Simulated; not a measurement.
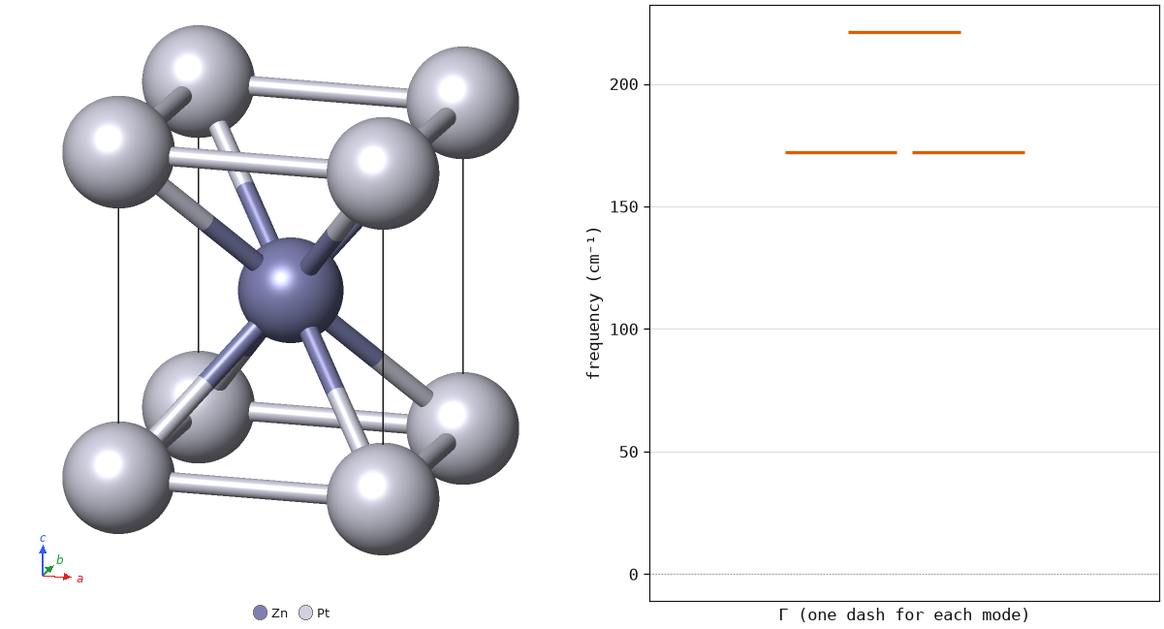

The plot gives the computed zone-centre optical phonon frequencies (the three acoustic modes are left out) for ZnPt, space group P4/mmm (No. 123). The conventional cell is drawn beside the plot.

The given structure:
```cif
data_structure
_symmetry_space_group_name_H-M 'P 1'
_symmetry_Int_Tables_number 1
_cell_length_a 2.8105
_cell_length_b 2.8105
_cell_length_c 3.4385
_cell_angle_alpha 90.000
_cell_angle_beta 90.000
_cell_angle_gamma 90.000
_cell_volume 27.16
loop_
_atom_site_label
_atom_site_type_symbol
_atom_site_fract_x
_atom_site_fract_y
_atom_site_fract_z
_atom_site_occupancy
Zn1 Zn 0.50000 0.50000 0.50000 1
Pt1 Pt 0.00000 0.00000 0.00000 1
```

Calculation: harmonic phonon frequencies at the zone centre with atoms at rest in the given cell, without the long-range term of polar modes, the three translations left out, imaginary frequencies are negative; plane waves with PAW datasets, Γ-centred k mesh. Level: PBEsol, no spin polarisation.

- wave cutoff: 420 eV
- k mesh: 14×14×12
- occupations: Fermi–Dirac
- smearing width: 0.15 eV
- pressure: 6 GPa
- phonon method: linear response

This calculation gives: highest mode 221.2 cm⁻¹ and lowest optical mode 172.0 cm⁻¹.

Now the cell is expanded by 1.8 % in volume, to 13.83 Å³/atom, with shape and atoms relaxed (pressure 2 GPa against 6). Predict the effect.

The highest mode falls from 221.2 to 211.0 cm⁻¹ (−4.6 %) and the lowest optical mode falls from 172.0 to 163.7 cm⁻¹ (−4.8 %). The shift of the highest mode amounts to a Grüneisen parameter of 2.62.

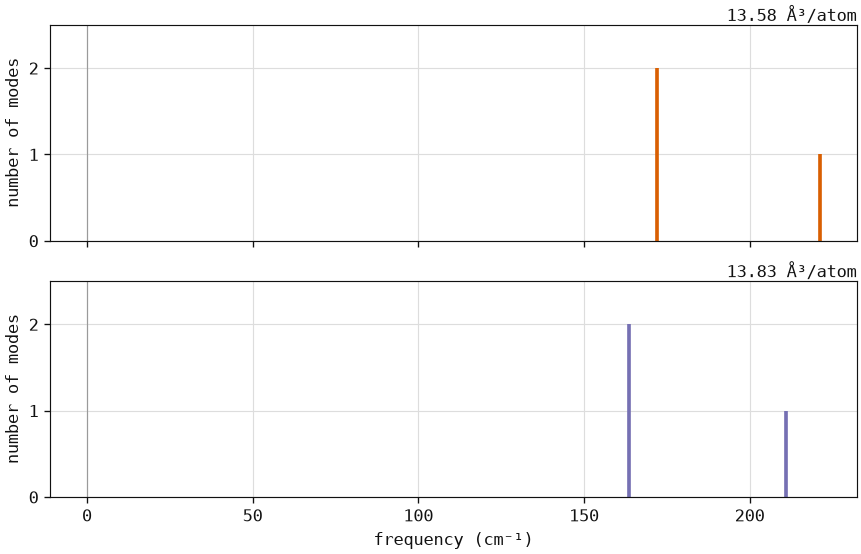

The two results together.

For both, limits of the calculation: metal sensitive to the k mesh.

Cost: of two timed runs behind this (PBEsol phonon), the shorter needed 72 s of wall time and the longer 73 s, on one thread of Arm Neoverse V2. Launch command: `dft run input.yaml --threads 1 --pin off --max-ram 3072MiB --backend cpu --events-out ev --progress --plain --runs-dir out`. The hosts were shared, and the program was a development build.
